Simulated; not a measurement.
**Geometry relaxation, with input and output: SnO**

The run: geometry relaxation of SnO (4 atoms in the cell). Method and program: DFT r2SCAN, scalar-relativistic, plane waves, PAW, no spin polarisation.

The structure derives from a Materials Project entry.

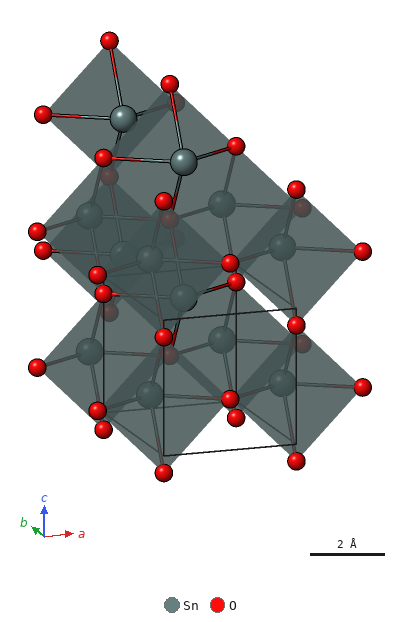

Figure 1. The structure as given in the input (polyhedral view of the cell of the calculation, repeated 1 × 2 × 2, seen slightly off an axis; polyhedra are completed across the faces of the cell). An atom can appear more than once, as a periodic image.

### Summary

| quantity | value |
| --- | --- |
| outcome | converged |
| space group (tolerance 0.01 Å) | P4/nmm (129) |
| electrons treated | 40 |
| free energy | −13214.6923 eV |
| Fermi energy | 9.833 eV |
| gap on the k-point mesh | 0.36 eV |
| pressure | 0.00 GPa |
| final volume | 71.58 Å³ |
| largest force (length of the vector) at the end | under 0.001 eV/Å |
| final cell | a = 3.809 Å, b = 4.936 Å, c = 3.807 Å, α = 90.00°, β = 90.00°, γ = 90.00° |
| hardware | 2 threads of AMD EPYC (Zen 5), 32 GiB of memory available, shared host |
| wall time | 13 s (CPU time 25 s) |
| peak memory | 0.75 GiB |

### Remarks

Warnings of the run: the structure was made exactly symmetric.

### The input
```yaml
crystal:
  lattice:
    - [3.8092992235, 0.0, 0.0]
    - [0.0, 4.9364621609, 0.0]
    - [0.0, 0.0, 3.8066786573]
  atoms:
    - { symbol: Sn, position: [0.0, 0.2323679859, 0.3749975655] }
    - { symbol: Sn, position: [0.5, 0.7676320141, -0.1250024345] }
    - { symbol: O, position: [0.0, 0.9998743752, 0.8750034345] }
    - { symbol: O, position: [0.5, 0.0001256248, 0.3750034345] }
basis:
  ecutwfc: 500
kpoints:
  mp_grid: { grid: [10, 8, 10] }
hamiltonian:
  xc: r2scan
scf:
  occupations: { method: gaussian, width: 0.02 }
output:
  forces: true
  stress: true
  eigenvalues: true
  write_density: true
  write_potential: true
  elf: true
  volumetric_format: npy
relax:
  adjacent_minimum: "off"
  f_tol: 0.005
  max_steps: 80
  cell: { stress_tol: 0.05 }
```

Launched with:
```bash
dft run input.yaml --threads 2 --pin off --max-ram 5120MiB --backend cpu --events-out ev --progress --plain --runs-dir out
```

### The program's output
```
Warning: the atoms were moved onto the symmetric positions of the space group found under crystal.symmetry.tolerance 1.0e-5 (fractional; no operation is sought that the atoms, as they stand in a round, miss by more than twice it, and no atom is moved by as much as it), and the run uses the moved positions. Before a round's move an operation carried an atom to 2.23e-5 Å from where it should land, the largest such distance. Atom 2 (counting from 0) moved farthest, by 1.31e-5 Å; the longest move in fractions of the cell, of whichever atom, is 0.34 of the tolerance, in 1 round. To run the atoms as typed, lower crystal.symmetry.tolerance until the operations that they miss are no longer found, or set crystal.symmetry.detect: false (a key that needs symmetry detection or time reversal refuses this as the deck is read). The positions used, in the order of the run's atom list: position: [0.0, 0.2323679859, 0.375]; position: [0.5, 0.7676320141, -0.12499999999999994]; position: [0.0, 0.9998743752, 0.875]; position: [0.5, 0.0001256248, 0.375];
Engine: dft, x86_64-unknown-linux-gnu
Pseudopotentials: kind: paw
Pseudopotential: Sn, paw, valence charge 14, recommended cutoff 500 eV (meta_gga), Sn.paw
Pseudopotential: O, paw, valence charge 6, recommended cutoff 500 eV (meta_gga), O.paw
Functional definition: r2SCAN
  parameter k0 = 0.174
  parameter k1 = 0.065
  parameter a1 = 4.9479
  exchange = r2scan_x(k0 = k0, k1 = k1, a1 = a1)
  correlation = r2scan_c
Crystal: 4 atoms, lattice volume = 71.583 Å³
Basis set: ecut = 500 eV, 1819 PW (Γ), exchange–correlation on 120×160×120 points (64 copies of the dense FFT grid, shifted against one another)
Bands: 24, of which v1, the nominal top of the filled ones, is band 20 counted from 1 (19 counted from 0)
Symmetry: 8 space group operations
Space group: Pmmn (ITA 59), of the structure as read, at distance tolerance 4.2e-5 Å
k-points: 180 of 800
Non-local potential: Sn, projectors of the file, l = 0: 2, l = 1: 2, l = 2: 2, l = 3: 2
Non-local potential: O, projectors of the file, l = 0: 2, l = 1: 2, l = 2: 1
PAW form: soft (Blöchl's): semilocal exchange-correlation on the pseudo side does not see the compensation charge
PAW frozen core: Sn, regenerated for the run's functional (the file was generated under x = pbe(κ = 0.804, μ = 0.2195149727645171), c = pbe(β = 0.06672455060314922))
PAW frozen core: O, regenerated for the run's functional (the file was generated under x = pbe(κ = 0.804, μ = 0.2195149727645171), c = pbe(β = 0.06672455060314922))
PAW one-centre angular grid: Sn, 590 points (default); XC on 249 of its mesh's 2787 points in the sphere
PAW one-centre angular grid: O, 302 points (default); XC on 160 Gauss nodes
Initial density: superposition of atomic densities (neutral atoms: chi_scale 0, normalization atom), corrected by the library's trained network
Initial wavefunctions: pseudopotential atomic-orbital guess
Functional: x = r2scan, c = r2scan; τ floored in thin density (d = 2e-4 eV/Å³)
SCF iter   1: F=—  HF=-13214.612924 eV  |F-HF|=—  |Δ(HF+E_count)|=         —  Δρ=8.14e-3  dr2=4.21e-2  dr2_τ=1.15e-1  ethr=1.77e-3  ⟨swp⟩=6.2  Hψ=20013  notcnv=0
preconditioner: auto → Resta (q_TF=auto, 2.476 Å⁻¹)  ε∞=3.1  [insulator: Δε(μ)=0.350 eV  Ē_g=19.072 eV  σ=0.020 eV  W_gap=1.00  n_scr=18 (ndim 8)  ℏωp=27.8 eV  f_vac=0.025  D(μ)=0.00/eV (n_scr^D=0)  ε∞_Penn≈3.1]
SCF iter   2: F=—  HF=-13214.691666 eV  |F-HF|=—  |Δ(HF+E_count)|=   7.87e-2  Δρ=4.90e-3  dr2=9.99e-3  dr2_τ=8.31e-4  ethr=1.05e-4  ⟨swp⟩=2.5  Hψ=8410  notcnv=0
SCF iter   3: F=—  HF=-13214.692133 eV  |F-HF|=—  |Δ(HF+E_count)|=   4.67e-4  Δρ=1.10e-3  dr2=7.09e-4  dr2_τ=9.33e-5  ethr=2.50e-5  ⟨swp⟩=3.0  Hψ=8425  notcnv=0
SCF iter   4: F=—  HF=-13214.692258 eV  |F-HF|=—  |Δ(HF+E_count)|=   1.25e-4  Δρ=2.74e-4  dr2=5.08e-5  dr2_τ=3.87e-6  ethr=1.77e-6  ⟨swp⟩=2.0  Hψ=5978  notcnv=0
SCF iter   5: F=—  HF=-13214.692272 eV  |F-HF|=—  |Δ(HF+E_count)|=   1.31e-5  Δρ=1.30e-4  dr2=1.26e-5  dr2_τ=7.90e-7  ethr=1.27e-7  ⟨swp⟩=2.0  Hψ=5868  notcnv=0
SCF iter   6: F=—  HF=-13214.692271 eV  |F-HF|=—  |Δ(HF+E_count)|=   4.32e-7  Δρ=3.00e-5  dr2=6.83e-7  dr2_τ=2.03e-8  ethr=3.15e-8  ⟨swp⟩=2.0  Hψ=5719  notcnv=0
SCF iter   7: F=-13214.692271 eV  HF=-13214.692271 eV  |F-HF|=2.06e-8  |Δ(HF+E_count)|=   1.07e-7  Δρ=6.76e-6  dr2=3.19e-8  dr2_τ=1.08e-9  ethr=2.50e-10  ⟨swp⟩=10.7  Hψ=33247  notcnv=0
SCF 1 converged in 7 iterations: F = -13214.692271 eV  dr2 = 3.19e-8
  greatest PAW one-centre occupation: 0.994 electrons in one spin orbital (limit 2), on the Sn atom at site 1 (counted from 0), in its partial waves of l = 2
relax step   1: F+E_penalty+E_count = -13214.69227129 eV  Δ(F+E_penalty+E_count) = +0.000e0 eV  max|allowed force component| = 1.431e-4 eV/Å  Δτ_max = 0.0000 Å  P = -0.002 GPa  Ω = 71.583 Å³  (7 SCF iters, dr2 threshold 1.00e-7 eV, accepted)
Initial density: handed on by an earlier stage of this run
Initial wavefunctions: pseudopotential atomic-orbital guess (no wavefunctions were taken with the density)
iter 1 solved again at ethr=1.13e-7 eV; its pass at ethr=3.10e-3 eV (dr2=4.53e-5 eV) is discarded
SCF iter   1: F=—  HF=-13214.692273 eV  |F-HF|=—  |Δ(HF+E_count)|=         —  Δρ=6.03e-6  dr2=2.71e-8  dr2_τ=8.15e-10  ethr=1.13e-7  ⟨swp⟩=3.2  Hψ=31261  notcnv=0
preconditioner: auto → Resta (q_TF=auto, 2.476 Å⁻¹)  ε∞=3.1  [insulator: Δε(μ)=0.364 eV  Ē_g=19.051 eV  σ=0.020 eV  W_gap=1.00  n_scr=18 (ndim 8)  ℏωp=27.8 eV  f_vac=0.021  D(μ)=0.00/eV (n_scr^D=0)  ε∞_Penn≈3.1]
SCF iter   2: F=—  HF=-13214.692271 eV  |F-HF|=—  |Δ(HF+E_count)|=   1.67e-6  Δρ=3.95e-6  dr2=1.22e-8  dr2_τ=2.07e-10  ethr=6.77e-11  ⟨swp⟩=3.1  Hψ=8668  notcnv=0
SCF iter   3: F=—  HF=-13214.692271 eV  |F-HF|=—  |Δ(HF+E_count)|=   1.54e-8  Δρ=2.03e-6  dr2=3.62e-9  dr2_τ=2.35e-10  ethr=3.06e-11  ⟨swp⟩=2.1  Hψ=5972  notcnv=0
SCF iter   4: F=—  HF=-13214.692271 eV  |F-HF|=—  |Δ(HF+E_count)|=  6.73e-10  Δρ=6.53e-7  dr2=2.36e-10  dr2_τ=4.97e-11  ethr=9.05e-12  ⟨swp⟩=2.0  Hψ=5868  notcnv=0
SCF iter   5: F=—  HF=-13214.692271 eV  |F-HF|=—  |Δ(HF+E_count)|=  1.02e-10  Δρ=3.89e-7  dr2=1.37e-10  dr2_τ=7.93e-12  ethr=1.00e-12  ⟨swp⟩=2.0  Hψ=6108  notcnv=0
SCF iter   6: F=-13214.692271 eV  HF=-13214.692271 eV  |F-HF|=7.28e-12  |Δ(HF+E_count)|=  3.64e-11  Δρ=3.22e-8  dr2=6.01e-13  dr2_τ=2.19e-13  ethr=1.00e-12  ⟨swp⟩=5.7  Hψ=21482  notcnv=0
SCF 2 converged in 6 iterations: F = -13214.692271 eV  dr2 = 6.01e-13
relax step   2: F+E_penalty+E_count = -13214.69227130 eV  Δ(F+E_penalty+E_count) = -9.153e-9 eV  max|allowed force component| = 1.206e-4 eV/Å  Δτ_max = 0.0000 Å  P = -0.003 GPa  Ω = 71.583 Å³  stress off target by 1.16e-2 GPa  SCF on the basis re-selected at this cell (its energy is not comparable with the rows above)  (6 SCF iters)
```

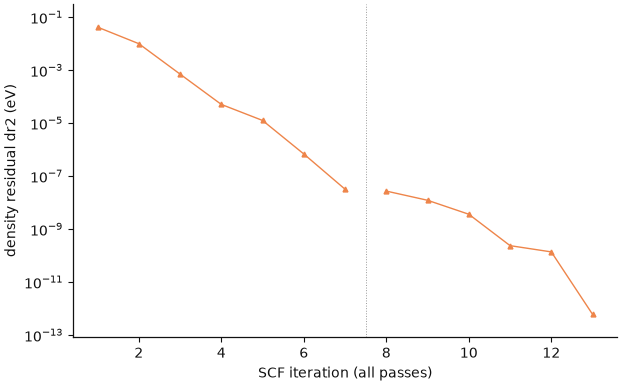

Figure 2. Convergence of the self-consistent field: density residual dr2 against the SCF iteration. The dotted lines part the SCF passes of the relaxation: geometry steps, rejected trials and re-solves on a re-selected basis. The passes take 7 and 6 iterations.

```
basis re-selected at this cell: Δ(F+E_penalty+E_count) = -9.153e-9 eV, ΔP = -0.000 GPa vs the last step (what re-selecting the basis moved, of the pressure what is left beyond the Pulay correction that the steps carried, after the strain that the cell walked since its last selection, with what the two solves' SCF thresholds leave and, on support functions, any second-order correction that the steps lacked; it is no measure of the basis error at this ecutwfc). This SCF's stress stands 1.16e-2 GPa from its target on what of the cell is left free (relax.cell.stress_tol is 5.00e-2 GPa) and its largest allowed force component is 1.21e-4 eV/Å (relax.f_tol is 5.00e-3 eV/Å): within both
SCF converged after 6 iterations
Free energy (F): -13214.692271 eV
Harris-Foulkes:  -13214.692271 eV  (|F-HF|=7.28e-12)
Internal energy: -13214.692271 eV  (E = F + TS)
E sigma→0 (E₀):  -13214.692271 eV
Fermi energy:    9.833055 eV
--- Per-component energies (eV) ---
  E_band       = -224.577183
  E_kinetic    = 726.007728
  E_local      = -2767.292771  (includes V_loc(G=0)·N_el)
  E_nonlocal   = 29.980295
  E_hartree    = 1491.110875
  E_xc         = -896.588491
  E_vxc        = -420.010594  (∫ρ·V_xc dr)
  E_paw        = -8638.950892  (= ΣΔE_a)
  E_vpaw       = -801.867490  (= ΣTr[D̂ρ^β])
  E_aug_tail   = 0.001971  (compensation charges beyond the density's cutoff)
  E_vtau       = 26.381914  (kinetic-family band-sum trace: ∫τ·v_τ [+ j·A + Jᵃ·Aᵃ] dr)
  E_ewald      = -3160.367743
  E_core_change = 1.406758  (= ΣΔE_core)
  E_smearing   = -0.000000  (= −TS)
  E_closure    = 0.000000  (closes the sum)
  Σ components = -13214.692271   (vs F -13214.692271, Δ=0.00e0)
--- Forces (eV/Å), atoms counted from 1 ---
  atom   1  Sn     0.00000000    -0.00012062     0.00000000
  atom   2  Sn    -0.00000000     0.00012062    -0.00000000
  atom   3  O     -0.00000000     0.00002854     0.00000000
  atom   4  O      0.00000000    -0.00002854    -0.00000000
  max |Σ_I F_I| component: 3.39e-21 eV/Å
--- Stress (GPa, compression-positive) ---
       -0.011563      -0.000000       0.000000
       -0.000000       0.007851      -0.000000
        0.000000      -0.000000      -0.004251
  P = ⅓ Tr σ = -0.0027 GPa (-0.027 kbar)
--- Band table (eV; the first three rows and the last of 180) ---
  k-point 0: bands = ["-13.3197", "-12.7733", "-12.7573", "-12.7572", "-12.7282", "-12.6972", "-12.6771", "-12.6764", "-12.6335", "-12.6333", "-11.8670", "-9.1811", "1.6446", "2.8149", "2.9785", "2.9834", "5.7973", "6.1007", "6.1017", "9.6514", "12.0263", "14.0640", "14.6653", "14.6753"]
  k-point 1: bands = ["-13.3141", "-12.7755", "-12.7556", "-12.7553", "-12.7343", "-12.7292", "-12.6937", "-12.6779", "-12.6354", "-12.6286", "-11.7586", "-9.2298", "1.6077", "2.8317", "3.0335", "3.0450", "5.6447", "6.0114", "6.0165", "9.6273", "12.3282", "13.7199", "14.4794", "14.7318"]
  k-point 2: bands = ["-13.2978", "-12.8756", "-12.7505", "-12.7503", "-12.7454", "-12.7318", "-12.6835", "-12.6813", "-12.6412", "-12.6272", "-11.4930", "-9.3767", "1.5343", "2.8179", "3.1917", "3.2399", "5.3293", "5.7546", "5.8297", "9.3737", "12.9567", "13.0496", "14.7814", "14.8199"]
  k-point 179: bands = ["-13.2231", "-13.2231", "-12.7393", "-12.7393", "-12.7073", "-12.7073", "-12.6614", "-12.6614", "-12.6251", "-12.6251", "-10.0674", "-10.0674", "0.3300", "0.3300", "3.7474", "3.7474", "6.7747", "6.7747", "6.8636", "6.8636", "12.2158", "12.2158", "13.8642", "13.8642"]
--- Relaxed structure (1 steps of the walk, 1 accepted, 1 SCFs on fresh bases) ---
  F+E_penalty+E_count = -13214.69227130 eV   max|allowed force component| = 1.206e-4 eV/Å   (the final SCF, on the basis selected at the relaxed cell)
  cell:  # Å, volume = 71.5825 Å³
    - [3.8092992235, 0.0, 0.0]
    - [0.0, 4.9364621609, 0.0]
    - [0.0, 0.0, 3.8066786573]
  atoms:
    - { symbol: Sn, position: [0.0, 0.23236798590000002, 0.37500000000000006] }
    - { symbol: Sn, position: [0.5, 0.7676320141000001, -0.12499999999999997] }
    - { symbol: O, position: [0.0, 0.9998743752000001, 0.8750000000000002] }
    - { symbol: O, position: [0.5, 0.0001256248, 0.37500000000000006] }
```

### Trajectory as extended XYZ (Å, eV, eV/Å), 2 frames, from step=1 to step=2
```
4
Lattice="3.8093 0.0000 0.0000 0.0000 4.9365 0.0000 0.0000 0.0000 3.8067" Properties=species:S:1:pos:R:3:forces:R:3 step=1 energy=-13214.69227 pressure_GPa=-0.00
Sn    0.0000    1.1471    1.4275    0.0000  -0.0001   0.0000
Sn    1.9046    3.7894   -0.4758    0.0000   0.0001   0.0000
O     0.0000    4.9358    3.3308    0.0000   0.0000   0.0000
O     1.9046    0.0006    1.4275    0.0000   0.0000   0.0000
4
Lattice="3.8093 0.0000 0.0000 0.0000 4.9365 0.0000 0.0000 0.0000 3.8067" Properties=species:S:1:pos:R:3:forces:R:3 step=2 energy=-13214.69227 pressure_GPa=-0.00
Sn    0.0000    1.1471    1.4275    0.0000  -0.0001   0.0000
Sn    1.9046    3.7894   -0.4758    0.0000   0.0001   0.0000
O     0.0000    4.9358    3.3308    0.0000   0.0000   0.0000
O     1.9046    0.0006    1.4275    0.0000   0.0000   0.0000
```

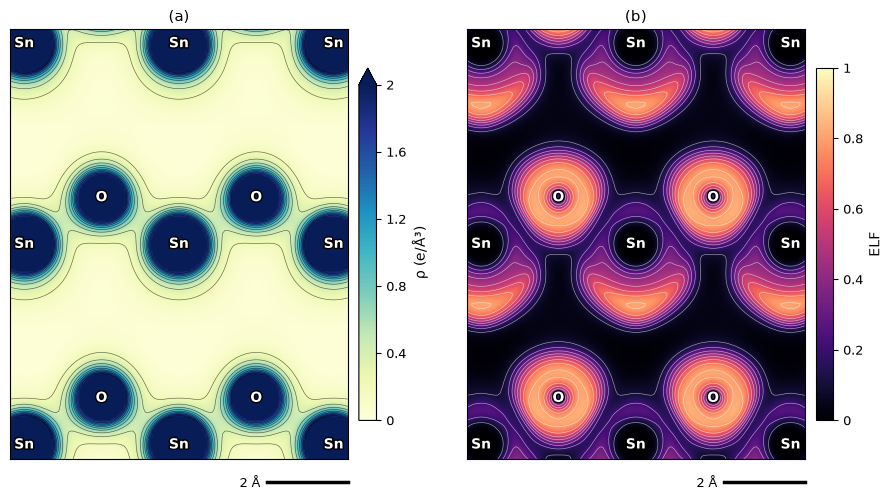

Figure 3. (a) valence electron density; (b) ELF on the (010) plane of the conventional cell. The section cuts through Sn and O sites. Sn–O (2.22 Å): ρ is about 0.46 e/Å³ halfway; the ELF is about 0.20 at the midpoint. Away from the nuclei the density in this plane falls to 0.02 e/Å³ at its lowest. The plotted fields are those of the smooth pseudo-waves, so they aren't physical inside the PAW spheres.

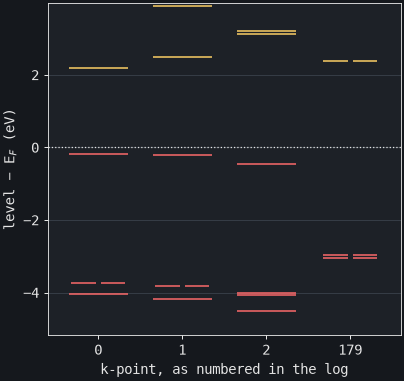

Figure 4. Kohn–Sham levels near the Fermi level (dotted) at the few k-points that the log prints; levels within 0.02 eV of each other stand side by side. Among these points the highest filled and lowest empty levels are 2.37 eV apart; the gap on the full mesh, 0.36 eV, has an edge at a point that isn't printed.
